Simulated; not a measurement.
```yaml
crystal:
  lattice:
    - [5.73176, 5.73176, -5.73176]
    - [-5.73176, 5.73176, 5.73176]
    - [5.73176, -5.73176, 5.73176]
  atoms:
    - { symbol: Fe, position: [0.50075, 0.49987, 0.00025] }
    - { symbol: Zn, position: [0.24747, 0.49992, 0.24901] }
    - { symbol: Zn, position: [0.00077, 0.49989, 0.50022] }
    - { symbol: Zn, position: [0.50076, 0.74872, 0.74718] }
    - { symbol: Zn, position: [0.74952, 0.49991, 0.74694] }
    - { symbol: Zn, position: [0.24754, 0.74874, 0.00026] }
    - { symbol: Zn, position: [0.00264, 0.75302, 0.25335] }
    - { symbol: Zn, position: [0.50080, 0.99991, 0.50027] }
    - { symbol: Zn, position: [0.75399, 0.75312, 0.50224] }
    - { symbol: Zn, position: [0.25202, 0.99790, 0.75147] }
    - { symbol: Zn, position: [0.00079, 0.99989, 0.00027] }
    - { symbol: Zn, position: [0.50081, 0.24689, 0.24908] }
    - { symbol: Zn, position: [0.75396, 0.00185, 0.25342] }
    - { symbol: Zn, position: [0.25200, 0.25116, 0.49833] }
    - { symbol: Zn, position: [0.99881, 0.25113, 0.75146] }
    - { symbol: Zn, position: [0.74959, 0.24678, 0.00029] }
    - { symbol: Se, position: [0.50074, 0.74450, 0.00028] }
    - { symbol: Se, position: [0.25027, 0.75000, 0.25031] }
    - { symbol: Se, position: [0.00135, 0.75043, 0.50082] }
    - { symbol: Se, position: [0.50081, 0.99939, 0.75023] }
    - { symbol: Se, position: [0.75080, 0.74999, 0.74975] }
    - { symbol: Se, position: [0.25076, 0.99942, 0.00029] }
    - { symbol: Se, position: [0.00135, 0.00048, 0.25078] }
    - { symbol: Se, position: [0.50074, 0.24984, 0.49968] }
    - { symbol: Se, position: [0.75127, 0.00046, 0.50080] }
    - { symbol: Se, position: [0.25616, 0.25529, 0.75565] }
    - { symbol: Se, position: [0.00020, 0.24983, 0.00022] }
    - { symbol: Se, position: [0.50075, 0.49998, 0.24489] }
    - { symbol: Se, position: [0.75081, 0.24938, 0.25031] }
    - { symbol: Se, position: [0.25073, 0.49994, 0.49971] }
    - { symbol: Se, position: [0.00021, 0.49992, 0.75019] }
    - { symbol: Se, position: [0.74536, 0.49990, 0.00019] }
```

Spin-polarised.

All numbers below come from DFT PBE, scalar-relativistic, plane waves, PAW.

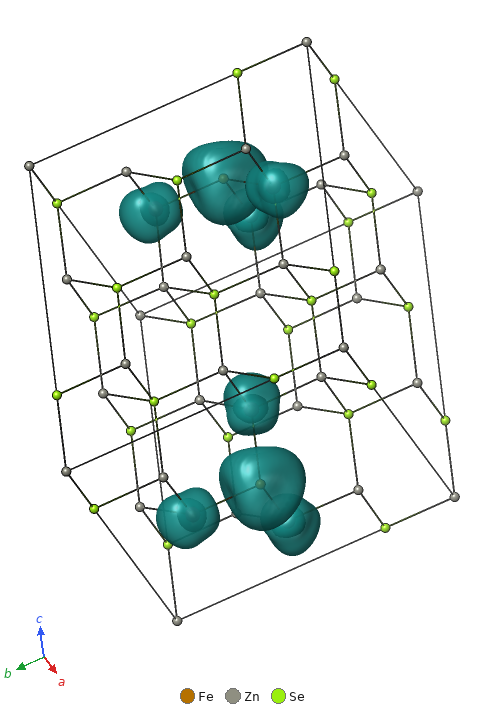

Zn15FeSe16 (cell charge +1, with a compensating background) (cell with a defect). Isosurfaces of the magnetisation density (up minus down) at +0.02 (teal) and −0.02 e/Å³ (pink), seen at an oblique angle. Sticks mark near contacts.

The density is the valence pseudo-density of a PAW calculation; it isn't the true density close to the nuclei.

Describe the spin distribution.

Answer. The largest spin moments sit on Fe: +3.5 μB in one cell of 32 atoms, with smaller moments on other sites: Se (up to +0.10 μB): a single local moment. The cell of the calculation (32 atoms) carries 5.0 μB of net spin moment.

The PBE relaxation behind this (32 atoms in its input) took 5.6 min of wall time on 4 threads of Arm Neoverse V2, with a peak memory of 4.3 GiB. Launch command: `dft run input.yaml --threads 4 --pin off --max-ram 10240MiB --backend cpu --events-out ev --progress --plain --runs-dir out`. The host was shared, and the program was a development build.
